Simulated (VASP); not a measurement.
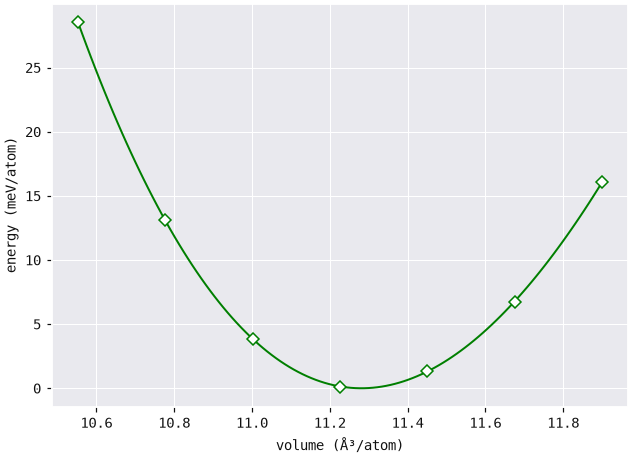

The plot gives the computed energy against volume for SrFeO₃, space group Pm-3m (No. 221).

Structure:
```
Sr Fe O
1.0
     3.82881    0.00000    0.00000
     0.00000    3.82881    0.00000
     0.00000    0.00000    3.82881
Sr Fe O
1 1 3
Cartesian
  0.0000 0.0000 0.0000
  1.9144 1.9144 1.9144
  1.9144 1.9144 0.0000
  1.9144 0.0000 1.9144
  0.0000 1.9144 1.9144
```

Method: plane-wave DFT, collinear spins; energies at scaled volumes of the given cell, shape and fractions fixed, counted from the fit's minimum, third-order Birch-Murnaghan fit (VASP 6.6.1). Level: r2SCAN, collinear spin.

```csv
setting,value
k mesh,7×7×7
occupations,Fermi–Dirac
smearing width,0.05 eV
potentials,"VASP PAW PBE potentials, recommended"
wave cutoff,520 eV
```

From this curve and the settings, what does the calculation give for the pressure at the same points?

The pressure falls from 13.17 GPa at volume 10.55 Å³/atom to −8.10 GPa at 11.90 Å³/atom, and changes sign near 11.27 Å³/atom.

```json
{"volume (Å³/atom)": "10.55", "pressure (GPa)": "13.17"}
{"volume (Å³/atom)": "10.78", "pressure (GPa)": "8.53"}
{"volume (Å³/atom)": "11.00", "pressure (GPa)": "4.34"}
{"volume (Å³/atom)": "11.23", "pressure (GPa)": "0.62"}
{"volume (Å³/atom)": "11.45", "pressure (GPa)": "-2.62"}
{"volume (Å³/atom)": "11.68", "pressure (GPa)": "-5.47"}
{"volume (Å³/atom)": "11.90", "pressure (GPa)": "-8.10"}
```

Wall time of the runs with 5 atoms in the input: r2SCAN equation of state (7 runs), 1.7 to 15 min each; r2SCAN single point, 2.4 min. They ran on one MPI rank of Intel Xeon 6975P-C (Granite Rapids). Launch command: `mpirun -np 1 vasp_std > vasp.out`. Each time covers all that its run computed. The hosts were shared with other jobs, which can slow a run.
